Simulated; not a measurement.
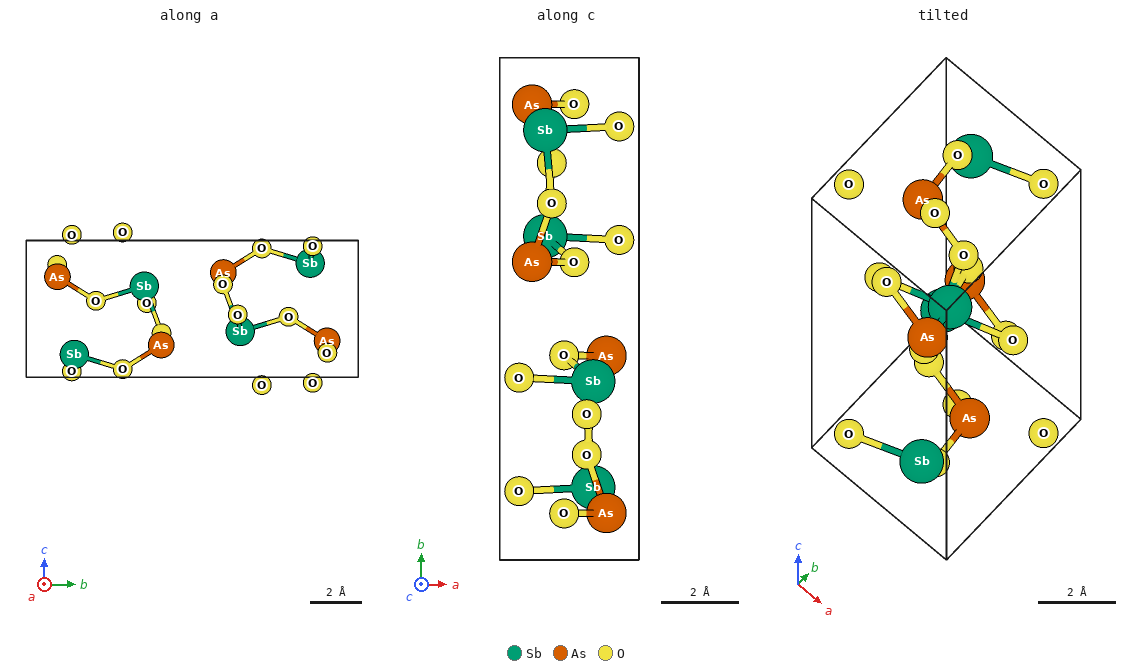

Ball-and-stick representation of a periodic structure, projected along the a axis, along the c axis and slightly off an axis. The outline marks the conventional unit cell.

Pairs joined by sticks: As–O up to 2.15 Å, O–Sb up to 2.57 Å (cut-off distances).

### Count the atoms and give the formula.

SbAsO$_{3}$. The cell holds 4 Sb, 4 As, 12 O, counting shared atoms by their share.

### Describe the coordination of Sb.

Each Sb has three O in a trigonal pyramidal arrangement at about 2.0 Å.

### Give the coordination environment of O.

One Sb and one As in a bent arrangement (about 2.0 Å to Sb, 1.8 Å to As).

### In how many dimensions do the bonds extend?

The contacts within bonding distance build SbAsO3 layers parallel to (010).

The structure comes from a structure as deposited in the Crystallography Open Database. The atoms were relaxed in a fixed cell with DFT, PBE, plane-wave PAW, scalar-relativistic.

Cost: the run behind this (20 atoms in its input) took 9.8 min (wall time) on one thread of Arm Neoverse V1. Launch command: `dft run input.yaml --threads 1 --pin off --max-ram 3072MiB --backend cpu --events-out ev --progress --plain --runs-dir out`. The host was shared, and the program was a development build.
